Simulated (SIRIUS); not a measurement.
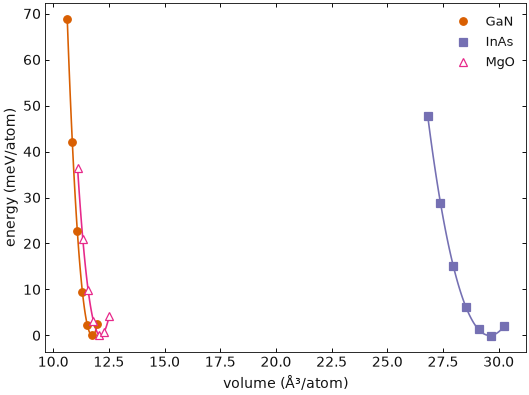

The figure shows the energy against volume, with one curve for each compound, for GaN, InAs and MgO (all in space group P6_3mc (No. 186)).

Method: all-electron LAPW DFT, no spin polarisation; energies at scaled volumes of the given cell, shape and fractions fixed, counted from the fit's minimum, third-order Birch-Murnaghan fit (SIRIUS 7.12.0). Level: PBE.

- occupations: Fermi–Dirac
- smearing width: 0.05 eV
- potentials: all electron FP LAPW

Settings that differ: GaN: k mesh 10×10×5; InAs: k mesh 7×7×4; MgO: k mesh 9×9×6.

Question: Order the curves by fitted equilibrium volume, smallest first.

Answer: GaN 11.752, MgO 12.125, InAs 29.599 Å³/atom.

Question: Order the curves by fitted bulk modulus, smallest first.

Answer: InAs 47.6, MgO 114.3, GaN 172.0 GPa.

Caveats: shape and atomic fractions are frozen while scaling, which makes layered, chain and framework solids too stiff.

Cost: 3 timed runs behind this (PBE equation of state; inputs of 4 atoms) took 18 to 28 min of wall time each, on 1 to 2 threads of AMD EPYC 7R13 (Zen 3) or Arm Neoverse V2. The hosts were shared, so the times are rough.
